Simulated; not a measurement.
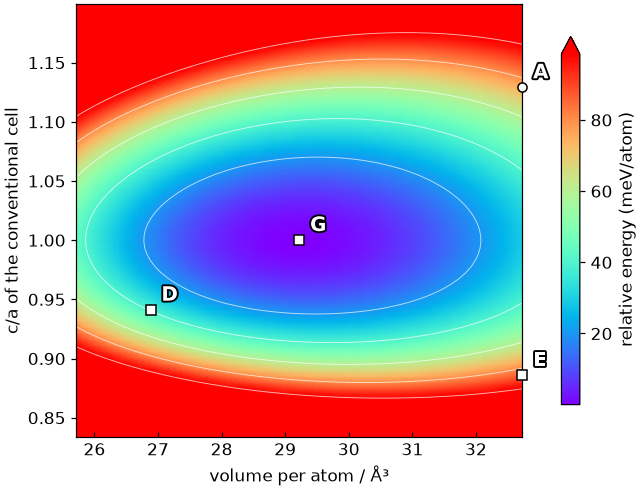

CaZn (Fm-3m, No. 225; 2 atoms in the cell). 
- The energy is mapped over volume and the cell's shape.
- The first coordinate is: volume per atom; the second: c/a of the conventional cell.
- Nothing is relaxed (symmetry fixes all fractional coordinates).
- The scan uses a 7 × 7 grid.
- Points are written as (first, second).
- Energies are in meV/atom, from the lowest grid point.
- Level of theory: DFT PBE, scalar-relativistic, plane waves, PAW. Settings: cutoff 520 eV, k-mesh 14×14×14, gaussian smearing 0.15 eV, no spin polarisation.

The picture shows a smooth colour map with a few white contour lines, one colour for all values above the top of the scale, lettered points. Between grid points the surface is interpolated.

> Is A the lowest point of the computed grid?

No. A lies 75 meV/atom above the lowest grid point, which is at (29.22 Å³, 1.000).

> Which space group has the cell at each letter?

A: I4/mmm; D: I4/mmm; E: I4/mmm; G: Fm-3m.

The run behind this (2 atoms in its input) needed 10 min on one thread of Arm Neoverse V2. The command was `dft run input.yaml --threads 1 --pin off --max-ram 2048MiB --backend cpu --events-out ev --progress --plain --runs-dir out`. The host was shared, and the program was a development build.
